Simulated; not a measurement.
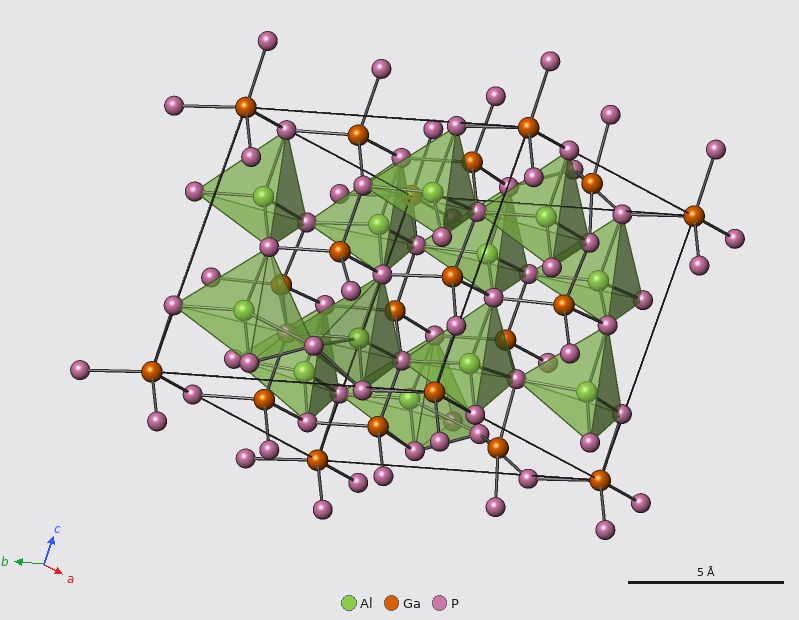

Polyhedral representation of a periodic structure, projected from a general direction. The edges of the simulation cell are marked. Some atoms of the next cells are drawn as well. Cell: a = 9.539 Å, b = 9.539 Å, c = 9.539 Å, α = 109.43°, β = 109.43°, γ = 109.55°.

The solid is Al$_{8}$Ga$_{8}$P$_{17}$. Counting shared atoms by their share gives 8 Al, 8 Ga, 17 P, or 33 atoms. The bonds build a three-dimensional framework.

It goes back to a structure listed in the Materials Project, repeated into a supercell with a point defect put in. The atoms were relaxed in a fixed cell with DFT PBE, scalar-relativistic, plane waves, PAW.

The PBE relaxation behind this (33 atoms in its input) took 27 min of wall time on 4 threads of AMD EPYC 7R43 (Zen 3), with a peak memory of 2.3 GiB. The host was shared, and the program was a development build.
